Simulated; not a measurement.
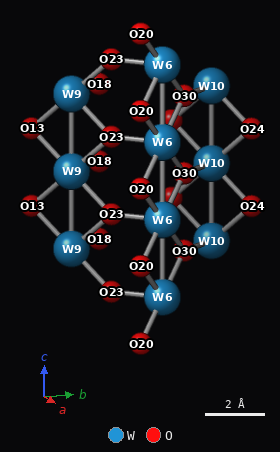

This is the input geometry for a relaxation of a wire of composition WO2. The picture is a ball-and-stick view of the atoms within 5.8 Å of the atom that moves most (axes of the 3 repeat of the cell, with the vacuum cut short (origin shifted)), seen slightly off an axis.

Case: wire along [0 0 1], 30 atoms a period.

These are results of DFT PBE, scalar-relativistic, plane waves, PAW, not measurements.

Input file:
```yaml
crystal:
  lattice:
    - [21.2, 0.0, 0.0]
    - [0.0, 21.5, 0.0]
    - [0.0, 0.0, 2.7000042466]
  atoms:
    - { symbol: W, position: [0.2643082193, 0.2675969418, 0.0] }
    - { symbol: W, position: [0.2643082193, 0.5, 0.0] }
    - { symbol: W, position: [0.5, 0.2675969418, 0.0] }
    - { symbol: W, position: [0.5, 0.5, 0.0] }
    - { symbol: W, position: [0.5, 0.7324030582, 0.0] }
    - { symbol: W, position: [0.7356917807, 0.5, 0.0] }
    - { symbol: W, position: [0.3821541096, 0.3837984709, 0.5] }
    - { symbol: W, position: [0.3821541096, 0.6162015291, 0.5] }
    - { symbol: W, position: [0.6178458904, 0.3837984709, 0.5] }
    - { symbol: W, position: [0.6178458904, 0.6162015291, 0.5] }
    - { symbol: O, position: [0.3304071202, 0.3327735324, 0.0] }
    - { symbol: O, position: [0.3304071202, 0.5651765906, 0.0] }
    - { symbol: O, position: [0.5660989009, 0.3327735324, 0.0] }
    - { symbol: O, position: [0.5660989009, 0.5651765906, 0.0] }
    - { symbol: O, position: [0.3160552088, 0.2165720033, 0.5] }
    - { symbol: O, position: [0.3160552088, 0.4489750615, 0.5] }
    - { symbol: O, position: [0.5517469895, 0.2165720033, 0.5] }
    - { symbol: O, position: [0.5517469895, 0.4489750615, 0.5] }
    - { symbol: O, position: [0.5517469895, 0.6813781197, 0.5] }
    - { symbol: O, position: [0.7874387702, 0.4489750615, 0.5] }
    - { symbol: O, position: [0.4339010991, 0.4348234094, 0.0] }
    - { symbol: O, position: [0.4339010991, 0.6672264676, 0.0] }
    - { symbol: O, position: [0.6695928798, 0.4348234094, 0.0] }
    - { symbol: O, position: [0.6695928798, 0.6672264676, 0.0] }
    - { symbol: O, position: [0.2125612298, 0.3186218803, 0.5] }
    - { symbol: O, position: [0.2125612298, 0.5510249385, 0.5] }
    - { symbol: O, position: [0.4482530105, 0.3186218803, 0.5] }
    - { symbol: O, position: [0.4482530105, 0.5510249385, 0.5] }
    - { symbol: O, position: [0.4482530105, 0.7834279967, 0.5] }
    - { symbol: O, position: [0.6839447912, 0.5510249385, 0.5] }
basis:
  ecutwfc: 420
kpoints:
  mp_grid: { grid: [1, 1, 20] }
hamiltonian:
  xc: pbe
scf:
  occupations: { method: gaussian, width: 0.05 }
output:
  forces: true
  stress: true
  eigenvalues: true
  populations: true
  write_density: true
  write_potential: true
  elf: true
  volumetric_format: npy
relax:
  adjacent_minimum: "off"
  f_tol: 0.02
  max_steps: 45
  cell: { fix: [a, b, alpha, beta, gamma], stress_tol: 0.03 }
```

Run as
```bash
dft run input.yaml --threads 4 --pin off --max-ram 11264MiB --backend cpu --events-out ev --progress --plain --runs-dir out
```

What does the optimiser find from here?

Answer. The largest moves relative to the centre of the atoms, 0.95 Å, are those of O17, O20, O26 and O29. Largest moves by element: O 0.95 Å, W 0.16 Å. Along the periodic axis the drawn cell goes c 8.100 → 8.136 Å (+0.4 %). Some distances before and after: W10–O24 2.057 → 1.948 Å, W10–O30 1.982 → 2.052 Å, W9–O18 1.982 → 1.912 Å, W6–O23 1.982 → 1.916 Å. Among the angles between lasting bonds that change: W6–O20–W6 82.1° → 88.1°, W6–O23–W9 139.0° → 134.1°, W6–O30–W6 82.1° → 85.1°. The energy falls by 6.418 eV per cell of the calculation in 9 accepted moves (10 points after the start). Largest force component: 4.5 eV/Å at the start, 0.02 eV/Å at the end. At 1 point the geometry stayed and the basis and grid were re-selected for the new cell (energy shift of 7.2 meV per cell of the calculation at most each time). Cost: 7 min on 4 threads of AMD EPYC 9R45 96-Core Processor (Zen 5), with other jobs on the host, peak memory 4.3 GiB.

History of the run:

| step | E − E(0), meV/atom | largest force component, eV/Å | note |
| --- | --- | --- | --- |
| 0 | 0.00 | 4.4726 |  |
| 1 | -119.90 | 1.7253 |  |
| 2 | -162.19 | 1.2763 |  |
| 3 | -187.63 | 0.7254 |  |
| 4 | -205.43 | 0.4992 |  |
| 5 | -212.40 | 0.4644 |  |
| 6 | -213.47 | 0.1338 |  |
| 7 | -213.57 | 0.1750 |  |
| 8 | -213.69 | 0.0861 |  |
| 9 | -213.71 | 0.0196 |  |
| 10 | -213.95 | 0.0197 | same geometry, new basis |

After the run, drawn alike:

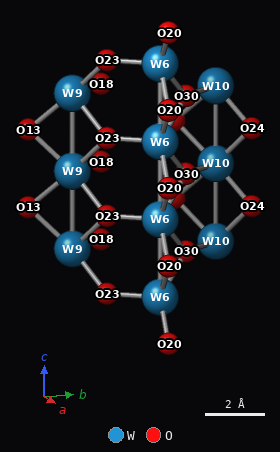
